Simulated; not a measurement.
# Single-point calculation of Si₁₂N

The run: single-point calculation of Si₁₂N (slab, 26 atoms in the cell). Method and program: DFT PBE, scalar-relativistic, plane waves, PAW, no spin polarisation.

The structure derives from an entry of the Crystallography Open Database. It belongs to a series of runs on one base structure; here: the whole at its places in the relaxed adsorbed structure.

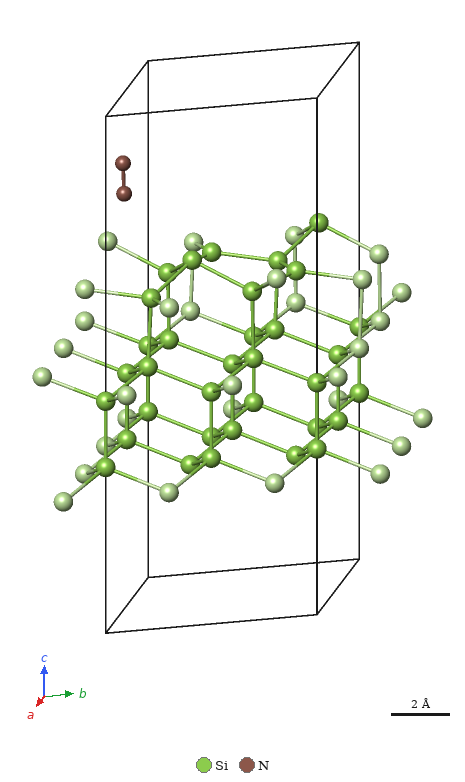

Fig. 1: The structure as given in the input (ball-and-stick view of the cell of the calculation, with the vacuum cut short, seen slightly off an axis; neighbours outside the cell are drawn fainter). Near neighbours in the crystal (not all of them lie inside the picture): Si has 3 Si at 2.33 to 2.37 Å; Si has 4 Si at 2.33 to 2.44 Å; N has 1 N at 1.10 Å.

Input:
```yaml
crystal:
  lattice:
    - [7.7354121523, 0.0, 0.0]
    - [-3.8677060762, 6.6990634327, 0.0]
    - [0.0, 0.0, 26.2054297712]
  atoms:
    - { symbol: Si, position: [0.6666666667, 0.3333333333, 0.3052802442] }
    - { symbol: Si, position: [0.6666666667, 0.8333333333, 0.3052802442] }
    - { symbol: Si, position: [0.1666666667, 0.3333333333, 0.3052802442] }
    - { symbol: Si, position: [0.1666666667, 0.8333333333, 0.3052802442] }
    - { symbol: Si, position: [0.5, 0.5, 0.3354072906] }
    - { symbol: Si, position: [0.5, 0.0, 0.3354072906] }
    - { symbol: Si, position: [0.0, 0.5, 0.3354072906] }
    - { symbol: Si, position: [0.0, 0.0, 0.3354072906] }
    - { symbol: Si, position: [0.0, 0.5, 0.4257884295] }
    - { symbol: Si, position: [0.0, 0.0, 0.4257884295] }
    - { symbol: Si, position: [0.5, 0.5, 0.4257884295] }
    - { symbol: Si, position: [0.5, 0.0, 0.4257884295] }
    - { symbol: Si, position: [0.8336526718, 0.6663512521, 0.4546846509] }
    - { symbol: Si, position: [0.8330025535, 0.1669974465, 0.4557095259] }
    - { symbol: Si, position: [0.3330539158, 0.6669460842, 0.4557062634] }
    - { symbol: Si, position: [0.3336487479, 0.1663473282, 0.4546846509] }
    - { symbol: Si, position: [0.3207764865, 0.6792235135, 0.5485451365] }
    - { symbol: Si, position: [0.338642088, 0.1610836606, 0.5468011566] }
    - { symbol: Si, position: [0.8389163394, 0.661357912, 0.5468011566] }
    - { symbol: Si, position: [0.8207105455, 0.1792894545, 0.5484599035] }
    - { symbol: Si, position: [0.1591741372, 0.8408258628, 0.5840756224] }
    - { symbol: Si, position: [0.1654947016, 0.3343807635, 0.5573683624] }
    - { symbol: Si, position: [0.6656192365, 0.8345052984, 0.5573683624] }
    - { symbol: Si, position: [0.65905311, 0.34094689, 0.583895655] }
    - { symbol: "N", position: [-0.0725610775, 0.0725610775, 0.7017071979] }
    - { symbol: "N", position: [-0.0681016876, 0.0681016876, 0.7437118856] }
basis:
  ecutwfc: 420
kpoints:
  mp_grid: { grid: [3, 3, 1] }
hamiltonian:
  xc: pbe
scf:
  occupations: { method: gaussian, width: 0.05 }
output:
  forces: true
  eigenvalues: true
  write_density: true
  volumetric_format: npy
efield:
  axis: 3
  dipole_correction: true
  ramp_width: 0.04
```

Run as:
```bash
dft run input.yaml --threads 2 --pin off --max-ram 6144MiB --backend cpu --events-out ev --progress --plain --runs-dir out
```

Log:
```
Engine: dft, x86_64-unknown-linux-gnu
Pseudopotentials: kind: paw
Pseudopotential: Si, paw, valence charge 4, recommended cutoff 420 eV (normal), Si.paw
Pseudopotential: N, paw, valence charge 5, recommended cutoff 420 eV (normal), N.paw
Functional definition: PBE
  parameter kappa = 0.804
  parameter beta = 0.06672455060314922
  exchange = pbe_x(kappa = kappa, mu = beta*pi^2/3)
  correlation = pbe_c(beta = beta)
Crystal: 26 atoms, lattice volume = 1357.966 Å³
Basis set: ecut = 420 eV, 26469 PW (Γ), exchange–correlation on 108×108×360 points (8 copies of the dense FFT grid, shifted against one another)
Bands: 79, of which v1, the nominal top of the filled ones, is band 53 counted from 1 (52 counted from 0)
Symmetry: 2 space group operations
Space group: Cm (ITA 8), of the structure as read, at distance tolerance 1.1e-4 Å
k-points: 4 of 9 (time reversal used)
Non-local potential: Si, projectors of the file, l = 0: 2, l = 1: 2, l = 2: 2
Non-local potential: N, projectors of the file, l = 0: 2, l = 1: 2, l = 2: 1
PAW form: soft (Blöchl's): semilocal exchange-correlation on the pseudo side does not see the compensation charge
PAW one-centre angular grid: Si, 110 points (default); XC on 64 Gauss nodes
PAW one-centre angular grid: N, 110 points (default); XC on 64 Gauss nodes
Initial density: superposition of atomic densities (neutral atoms: chi_scale 0, normalization atom), corrected by the library's trained network
Initial wavefunctions: pseudopotential atomic-orbital guess
Functional: x = pbe(κ = 0.804, μ = 0.2195149727645171), c = pbe(β = 0.06672455060314922)
SCF iter   1: F=—  HF=-16017.885411 eV  |F-HF|=—  |Δ(HF+E_count)|=         —  Δρ=3.25e-3  dr2=1.62e0  ethr=1.77e-3  p=0.023 e·Å  D=3.12e-3 V/Å  ΔV_dip=-0.08 eV  dr2_dipole=6.95e-1  V_vac-E_F(+/−)=4.90/4.98 eV  ⟨swp⟩=8.0  Hψ=1791  notcnv=0  defer=31
efield: sawtooth ramp at fractional position 0.0045 (placed from the atoms, in the widest stretch of the axis that holds none; the zero of the levels goes with the place), width 0.0400; the density the first Hamiltonian is built on has a dipole p = 0.023 e·Å; the dipole correction subtracts the counter field D = 3.12e-3 V/Å, which shifts the + side's vacuum level by -0.08 eV against the − side's; the planar-averaged density in the ramp window peaks in size at 5.2e-5 e/Å³
preconditioner: auto → LDOS  [insulator: Δε(μ)=0.065 eV  Ē_g=7.512 eV  σ=0.050 eV  W_gap=0.59  n_scr=134 (ndim 8)  ℏωp=10.3 eV  f_vac=0.535  D(μ)=10.37/eV (n_scr^D=38)  ε∞_Penn≈2.9  β→1.0]
SCF iter   2: F=—  HF=-16017.846086 eV  |F-HF|=—  |Δ(HF+E_count)|=   3.93e-2  Δρ=2.35e-3  dr2=4.17e-1  ethr=1.53e-3  p=-0.026 e·Å  D=-3.46e-3 V/Å  ΔV_dip=0.09 eV  dr2_dipole=1.61e-1  V_vac-E_F(+/−)=4.89/4.80 eV  ⟨swp⟩=2.2  Hψ=504  notcnv=0  defer=56
SCF iter   3: F=—  HF=-16017.829034 eV  |F-HF|=—  |Δ(HF+E_count)|=   1.71e-2  Δρ=2.18e-3  dr2=1.07e-1  ethr=3.94e-4  p=0.027 e·Å  D=3.59e-3 V/Å  ΔV_dip=-0.09 eV  dr2_dipole=2.81e-2  V_vac-E_F(+/−)=4.74/4.83 eV  ⟨swp⟩=2.0  Hψ=606  notcnv=0  defer=71
SCF iter   4: F=—  HF=-16017.817312 eV  |F-HF|=—  |Δ(HF+E_count)|=   1.17e-2  Δρ=9.90e-4  dr2=3.34e-2  ethr=1.01e-4  p=-0.002 e·Å  D=-2.55e-4 V/Å  ΔV_dip=0.01 eV  dr2_dipole=6.99e-3  V_vac-E_F(+/−)=4.82/4.82 eV  ⟨swp⟩=2.0  Hψ=345  notcnv=0  defer=72
SCF iter   5: F=—  HF=-16017.814349 eV  |F-HF|=—  |Δ(HF+E_count)|=   2.96e-3  Δρ=1.86e-4  dr2=1.60e-3  ethr=3.15e-5  p=0.000 e·Å  D=5.93e-5 V/Å  ΔV_dip=-0.00 eV  dr2_dipole=1.93e-4  V_vac-E_F(+/−)=4.80/4.80 eV  ⟨swp⟩=2.0  Hψ=344  notcnv=0  defer=72
SCF iter   6: F=—  HF=-16017.814393 eV  |F-HF|=—  |Δ(HF+E_count)|=   4.44e-5  Δρ=8.00e-5  dr2=3.07e-4  ethr=1.51e-6  p=-0.003 e·Å  D=-3.56e-4 V/Å  ΔV_dip=0.01 eV  dr2_dipole=3.96e-5  V_vac-E_F(+/−)=4.79/4.78 eV  ⟨swp⟩=2.0  Hψ=279  notcnv=0  defer=72
SCF iter   7: F=—  HF=-16017.814415 eV  |F-HF|=—  |Δ(HF+E_count)|=   2.19e-5  Δρ=3.04e-5  dr2=3.92e-5  ethr=2.89e-7  p=-0.005 e·Å  D=-6.61e-4 V/Å  ΔV_dip=0.02 eV  dr2_dipole=4.92e-6  V_vac-E_F(+/−)=4.79/4.78 eV  ⟨swp⟩=2.5  Hψ=365  notcnv=0  defer=72
SCF iter   8: F=—  HF=-16017.814142 eV  |F-HF|=—  |Δ(HF+E_count)|=   2.73e-4  Δρ=1.06e-5  dr2=5.13e-6  ethr=3.70e-8  p=-0.006 e·Å  D=-7.38e-4 V/Å  ΔV_dip=0.02 eV  dr2_dipole=1.50e-7  V_vac-E_F(+/−)=4.79/4.77 eV  ⟨swp⟩=2.0  Hψ=428  notcnv=0  defer=72
SCF iter   9: F=—  HF=-16017.814142 eV  |F-HF|=—  |Δ(HF+E_count)|=   4.61e-7  Δρ=4.52e-6  dr2=8.27e-7  ethr=4.84e-9  p=-0.006 e·Å  D=-7.38e-4 V/Å  ΔV_dip=0.02 eV  dr2_dipole=6.52e-8  V_vac-E_F(+/−)=4.79/4.77 eV  ⟨swp⟩=2.0  Hψ=410  notcnv=0  defer=72
SCF iter  10: F=-16017.814143 eV  HF=-16017.814143 eV  |F-HF|=2.91e-8  |Δ(HF+E_count)|=   2.95e-7  Δρ=1.27e-6  dr2=4.67e-8  ethr=9.43e-11  p=-0.006 e·Å  D=-7.38e-4 V/Å  ΔV_dip=0.02 eV  dr2_dipole=2.38e-9  V_vac-E_F(+/−)=4.79/4.77 eV  ⟨swp⟩=20.5  Hψ=2493  notcnv=0
SCF 1 converged in 10 iterations: F = -16017.814143 eV  dr2 = 4.67e-8
  greatest PAW one-centre occupation: 0.857 electrons in one spin orbital (limit 2), on the N atom at site 25 (counted from 0), in its partial waves of l = 0
```

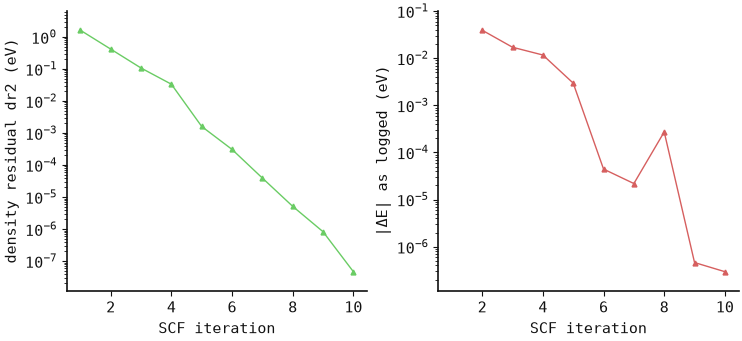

Fig. 2: Convergence of the self-consistent field: density residual dr2 and size of the energy change against the SCF iteration. The residual falls at every step.

```
SCF converged after 10 iterations
Free energy (F): -16017.814143 eV
Harris-Foulkes:  -16017.814143 eV  (|F-HF|=2.91e-8)
Internal energy: -16017.800115 eV  (E = F + TS)
E sigma→0 (E₀):  -16017.807129 eV
Entropy (-TS):   -0.014028 eV (-0.540 meV/atom)
Fermi energy:    -0.709226 eV
Dipole field:    D = -0.000712 V/Å  (p = -0.005347 e·Å, saw-weighted, corrected)
Work function:   Φ+ = 4.7935 eV   Φ− = 4.7749 eV
Levels:          The Fermi level and band energies are counted from a zero that moves with the ramp; work functions are not
--- Per-component energies (eV) ---
  E_band       = -642.481786
  E_kinetic    = 1195.055827
  E_local      = -29939.458854  (includes V_loc(G=0)·N_el)
  E_nonlocal   = 718.479843
  E_hartree    = 14363.706863
  E_xc         = -1427.045577
  E_vxc        = -1249.798429  (∫ρ·V_xc dr)
  E_paw        = -12557.314023  (= ΣΔE_a)
  E_vpaw       = -94.061229  (= ΣTr[D̂ρ^β])
  E_aug_tail   = 0.000329  (compensation charges beyond the density's cutoff)
  E_efield     = 0.000002  (sawtooth field / dipole correction)
  E_vefield    = -0.114438  (∫n·V_field dr)
  E_ewald      = 11628.775476
  E_smearing   = -0.014028  (= −TS)
  E_closure    = -0.000000  (closes the sum)
  Σ components = -16017.814143   (vs F -16017.814143, Δ=0.00e0)
--- Forces (eV/Å), atoms counted from 1 ---
  atom   1  Si     0.05084307    -0.02935426     0.58306921
  atom   2  Si    -0.05651848     0.03124052     0.60183354
  atom   3  Si    -0.05531432     0.03332618     0.60183354
  atom   4  Si     0.04802479    -0.02772713     0.58161577
  atom   5  Si     0.00506584    -0.00292477    -0.89974457
  atom   6  Si    -0.01942728     0.01051791    -0.72375897
  atom   7  Si    -0.01882242     0.01156556    -0.72375897
  atom   8  Si     0.00741301    -0.00427990    -0.90581805
  atom   9  Si     0.01018247    -0.00518166     0.12563976
  atom  10  Si     0.00707605    -0.00408536     0.31571482
  atom  11  Si     0.01080057    -0.00623571     0.31448690
  atom  12  Si     0.00957869    -0.00622744     0.12563976
  atom  13  Si    -0.00037850     0.00020317    -0.00030467
  atom  14  Si     0.00063947    -0.00036920    -0.00015176
  atom  15  Si     0.00045168    -0.00026078     0.00041158
  atom  16  Si    -0.00036520     0.00022620    -0.00030467
  atom  17  Si    -0.00150696     0.00087004    -0.00028959
  atom  18  Si    -0.00003442    -0.00118714    -0.00045090
  atom  19  Si     0.00101088     0.00062338    -0.00045090
  atom  20  Si    -0.00057198     0.00033023     0.00060693
  atom  21  Si    -0.00073658     0.00042527     0.00027394
  atom  22  Si     0.00103390     0.00030902     0.00088376
  atom  23  Si     0.00024933    -0.00104989     0.00088376
  atom  24  Si    -0.00006928     0.00004000     0.00211024
  atom  25  N      0.00155973    -0.00090051     0.01779303
  atom  26  N     -0.00017430     0.00010063    -0.01783930
  max |Σ_I F_I| component: 7.58e-5 eV/Å
--- Band table (eV) ---
  k-point 0: bands = ["-24.2070", "-12.3938", "-11.5620", "-10.6211", "-10.2016", "-10.1961", "-10.1739", "-9.6938", "-9.6482", "-9.6315", "-9.5853", "-8.8329", "-8.7715", "-8.7287", "-7.8475", "-7.8037", "-7.7784", "-7.6397", "-7.6316", "-7.4746", "-7.4623", "-7.4010", "-7.1490", "-7.1448", "-7.1282", "-6.4996", "-6.3084", "-4.2704", "-3.8905", "-3.8172", "-3.7482", "-3.5578", "-3.4783", "-3.4640", "-3.4480", "-3.4020", "-3.3466", "-2.8479", "-2.8192", "-2.6909", "-2.1686", "-2.1668", "-2.1451", "-1.8839", "-1.8565", "-1.5693", "-1.4561", "-1.3898", "-1.3787", "-1.1627", "-1.0883", "-0.9371", "-0.8977", "-0.7432", "-0.6828", "-0.6539", "-0.0391", "0.0687", "0.2584", "0.3648", "0.7517", "0.7873", "0.9330", "0.9606", "1.4331", "1.4478", "1.4692", "1.5139", "1.6973", "1.7647", "1.8991", "1.9608", "1.9892", "2.0096", "2.2492", "2.2511", "2.5102", "2.5429", "2.7933"]
  k-point 1: bands = ["-24.2070", "-12.0780", "-11.2510", "-11.1740", "-10.4151", "-10.3621", "-10.3060", "-10.2943", "-9.6469", "-9.6436", "-9.5861", "-9.4129", "-8.6965", "-8.6935", "-7.7945", "-7.7877", "-7.6402", "-7.6319", "-7.1977", "-7.1907", "-7.0896", "-6.5748", "-6.5376", "-6.3840", "-6.3035", "-6.2408", "-5.3803", "-4.4870", "-4.4749", "-4.3194", "-4.3167", "-4.1393", "-4.1119", "-3.8311", "-3.7907", "-3.5886", "-3.3904", "-3.3745", "-3.1758", "-3.0958", "-3.0514", "-2.8295", "-2.8134", "-2.6217", "-2.4818", "-2.4311", "-1.9062", "-1.8624", "-1.3037", "-1.2957", "-1.2418", "-0.9941", "-0.8477", "-0.6433", "-0.5588", "-0.3067", "0.0256", "0.5303", "1.1344", "1.3348", "1.4759", "1.5189", "1.7347", "1.7716", "1.8532", "1.9338", "1.9548", "2.0138", "2.0867", "2.1540", "2.4528", "2.4832", "2.7085", "2.7367", "2.9364", "3.0839", "3.1454", "3.2388", "3.3570"]
  k-point 2: bands = ["-24.2070", "-11.5429", "-11.4606", "-11.3861", "-10.6990", "-10.6439", "-10.5671", "-9.7041", "-9.6937", "-9.6796", "-9.5809", "-9.4454", "-9.3548", "-8.2910", "-7.9124", "-7.6405", "-7.6330", "-7.5446", "-7.3898", "-6.7970", "-6.7056", "-6.6089", "-6.3192", "-5.5579", "-5.5190", "-5.4504", "-4.9202", "-4.8377", "-4.7860", "-4.7000", "-4.6902", "-4.5678", "-4.4117", "-4.3457", "-4.2528", "-3.5329", "-3.5059", "-3.4685", "-3.1667", "-3.1268", "-3.0947", "-2.9028", "-2.8985", "-2.8445", "-2.7617", "-2.6831", "-2.6713", "-2.6599", "-2.6308", "-1.3103", "-0.9732", "-0.7936", "-0.6151", "-0.5400", "-0.4202", "-0.2126", "0.0019", "1.6008", "1.6221", "1.7180", "1.9189", "1.9324", "2.0060", "2.0571", "2.4050", "2.4668", "2.4881", "2.5448", "2.7237", "2.7614", "2.7925", "2.9178", "3.0163", "3.1274", "3.1447", "3.3083", "3.3101", "3.3503", "3.4234"]
  k-point 3: bands = ["-24.2070", "-12.0832", "-11.2930", "-11.1167", "-10.3703", "-10.3620", "-10.3450", "-10.2973", "-9.6627", "-9.6399", "-9.5836", "-9.4141", "-8.7157", "-8.6752", "-7.8271", "-7.7787", "-7.6396", "-7.6324", "-7.2233", "-7.1130", "-7.1079", "-6.5303", "-6.5246", "-6.5195", "-6.3194", "-6.1632", "-5.3878", "-4.5741", "-4.4791", "-4.2697", "-4.2665", "-4.1265", "-4.1149", "-3.9426", "-3.6367", "-3.6070", "-3.3875", "-3.3204", "-3.2907", "-3.2136", "-2.8954", "-2.7880", "-2.7406", "-2.6359", "-2.6276", "-2.3656", "-1.9223", "-1.8298", "-1.3705", "-1.2889", "-1.1068", "-0.9443", "-0.9330", "-0.6987", "-0.4751", "-0.4011", "0.0457", "0.6097", "1.0820", "1.3356", "1.5157", "1.5753", "1.6189", "1.7050", "1.7969", "1.9160", "1.9478", "2.0320", "2.1156", "2.2106", "2.4253", "2.5105", "2.6751", "2.6815", "2.8919", "3.0907", "3.1410", "3.2899", "3.3354"]
```

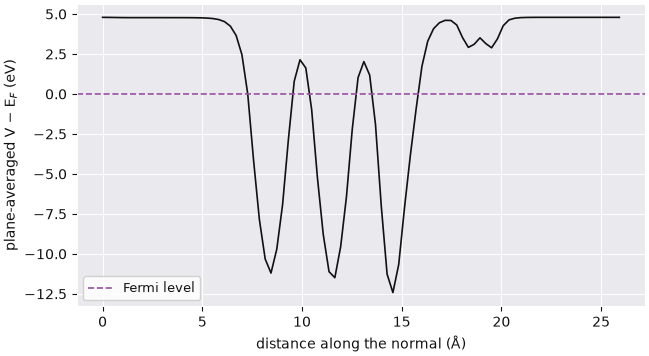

Fig. 3: Plane average of the electrostatic potential energy of an electron across the cell, from the Fermi level. The vacuum level lies 4.79 eV above the Fermi level.

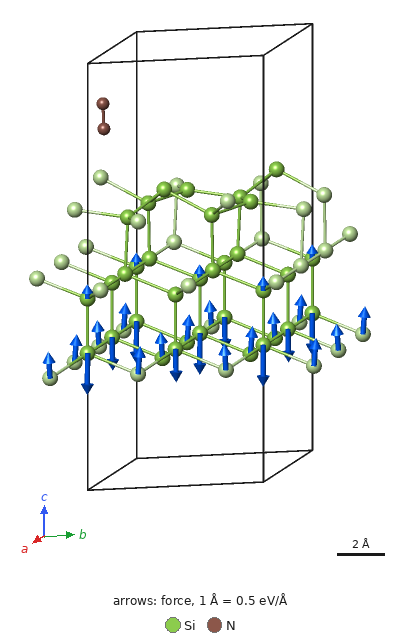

Fig. 4: Forces on the atoms as blue arrows (ball-and-stick view of the cell of the calculation, with the vacuum cut short, seen slightly off an axis; neighbours outside the cell are drawn fainter); the smallest are left out. The largest act on Si8 (0.91 eV/Å); Si5 (0.90 eV/Å); Si6, Si7 (0.72 eV/Å); Si2, Si3 (0.61 eV/Å), among others. Atoms are counted from 1 in the order of the input and aren't labelled in the picture. The geometry is not a stationary point of this energy.

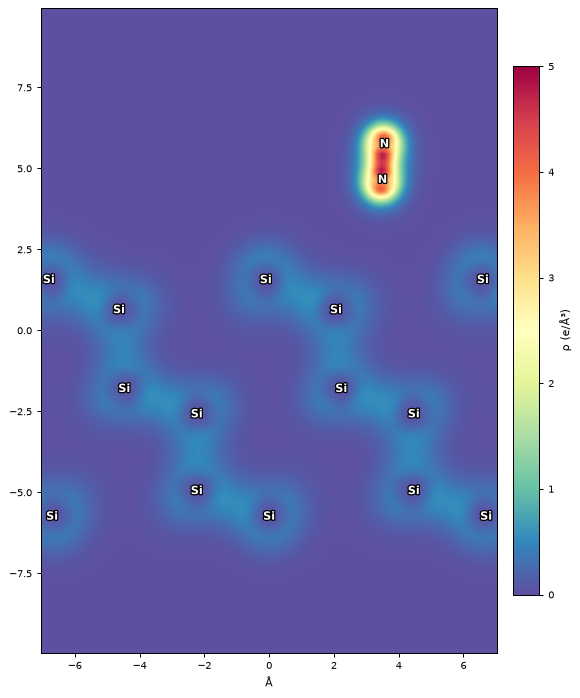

Fig. 5: Valence charge density (pseudo) on the (110) plane of the calculation cell, a cut from vacuum to vacuum. The section cuts through Si and N sites. N–N (1.10 Å): the density is about 4.6 e/Å³ at the midpoint. Si–Si (2.37 Å): ρ at the midpoint is about 0.51 e/Å³, a local maximum along the line. Si–Si (2.44 Å): ρ is about 0.46 e/Å³ halfway, a local maximum along the line. The density dies away to nearly zero in the vacuum. The plotted fields are those of the smooth pseudo-waves, so they aren't physical inside the PAW spheres.

Summary:

| quantity | value |
| --- | --- |
| outcome | converged |
| electrons treated | 106 |
| free energy | −16017.8141 eV |
| work function, top face | 4.79 eV |
| work function, bottom face | 4.77 eV |
| Fermi energy | −0.709 eV |
| gap on the k-point mesh | none (metallic) |
| work function (upper face) | 4.79 eV |
| largest force (length of the vector) | 0.906 eV/Å |
| hardware | 2 threads of Intel Xeon @ 2.50GHz (Skylake/Cascade Lake), 16 GiB of memory available, shared host |
| wall time | 26 s (CPU time 47 s) |
| peak memory | 1.6 GiB |
